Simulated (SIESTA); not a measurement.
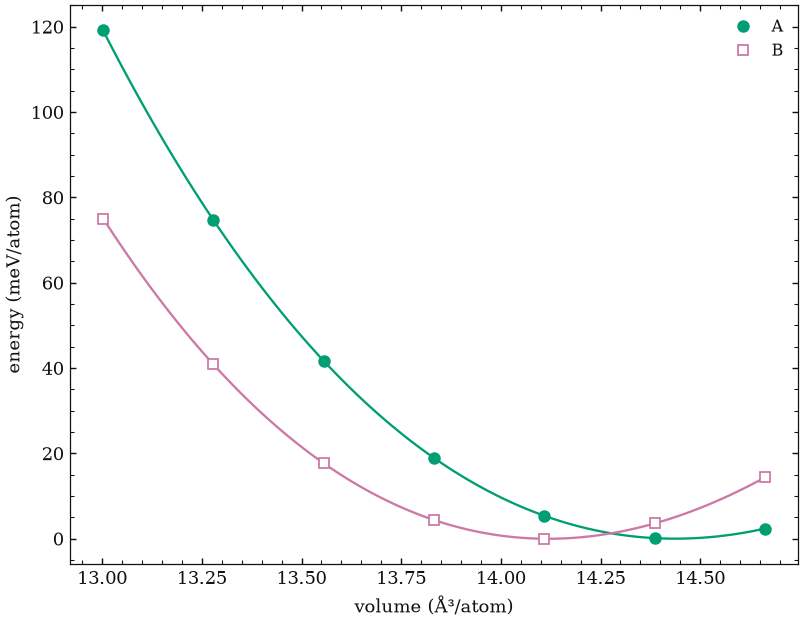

The figure compares two calculations of the energy against volume, each curve from its own zero. The first is for WO₃, space group P4/nmm (No. 129).

The cell holds 8 atoms.

Method: DFT in numerical atomic orbitals with pseudopotentials, no spin polarisation; energies at scaled volumes of the given cell, shape and fractions fixed, counted from the fit's minimum, third-order Birch-Murnaghan fit (SIESTA 5.4.2). Level: PBEsol.

| setting | value |
| --- | --- |
| k mesh | 4×4×5 |
| occupations | Fermi–Dirac |
| smearing width | 0.05 eV |
| potentials | PseudoDojo 0.4 standard, converted to PSML, two zetas on semicore shells |
| program settings | basis DZP, mesh cutoff 800 Ry |

In the second, the level changes from PBEsol to LDA.

**Which of A and B is the second calculation, and what did the change do?**

B. The equilibrium volume falls from 14.44 to 14.12 Å³/atom (−2.2 %) and the bulk modulus rises from 221 to 235 GPa (+6.3 %).

For both, limits of the calculation: mulliken charges of long orbitals; short basis over semicore shells; the atomic fractions, and in a volume scan the shape, are frozen while scaling, which makes layered, chain and framework solids too stiff.

V0 and the bulk modulus come from third-order Birch–Murnaghan fits.

Wall-clock times with 8 atoms in the input: LDA single point (7 runs), 68 to 74 s each; PBEsol single point (7 runs), 2.4 to 3.3 min each; LDA equation of state, 8.3 min; PBEsol equation of state, 19 min. They ran on one thread of Arm Neoverse V2 or Intel Xeon Platinum 8375C (Ice Lake). The times give a sense of scale, and aren't a controlled comparison. The hosts were shared with other jobs, which can slow a run.
